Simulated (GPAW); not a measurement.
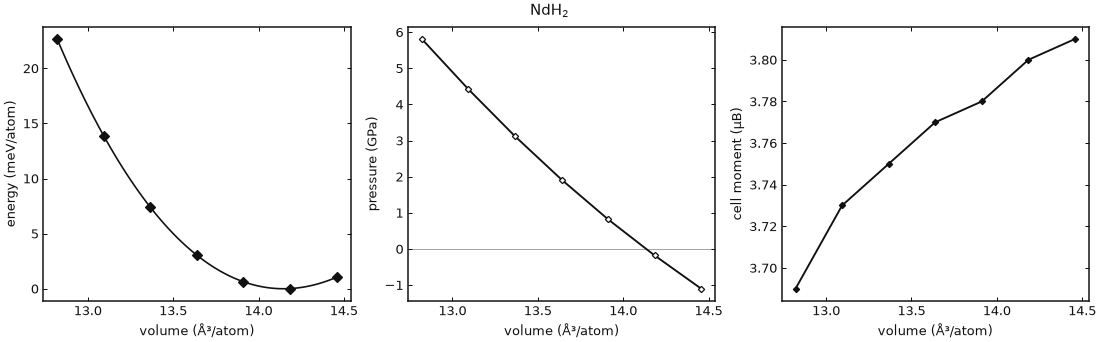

Plotted: energy, pressure and cell moment against volume for NdH₂, space group Fm-3m (No. 225).

Cell as given: a = 3.868 Å, b = 3.868 Å, c = 3.868 Å, α = 60.00°, β = 60.00°, γ = 60.00°; 3 atoms.

Computed with GPAW 26.7.0: PAW DFT in plane waves, on a grid or in atomic orbitals, collinear spins; energies at scaled volumes of the given cell, shape and fractions fixed, counted from the fit's minimum, third-order Birch-Murnaghan fit. Level: PBE, collinear spin.

| setting | value |
| --- | --- |
| k mesh | 8×8×8 |
| occupations | Fermi–Dirac |
| smearing width | 0.05 eV |
| potentials | GPAW PAW data sets (gpaw data 1.2.1) |
| wave cutoff | 800 eV |
| program settings | basis pw |

### Give the fitted equation-of-state parameters.

A third-order Birch–Murnaghan fit gives V0 = 14.15 Å³/atom, B0 = 50.7 GPa and B′ = 3.3.

### Read off the course of the pressure.

It falls from 5.81 GPa at volume 12.82 Å³/atom to −1.10 GPa at 14.46 Å³/atom, and changes sign near 14.14 Å³/atom.

### How does the cell moment vary with volume?

It rises from 3.69 μB at volume 12.82 Å³/atom to 3.81 μB at 14.46 Å³/atom.

Note: compensation charges of f shells cut short; may lie on a higher state.

The PBE equation of state behind this (3 atoms in its input) took 11 min of wall time on one thread of Arm Neoverse V1. The host was shared with other jobs, which can slow a run.
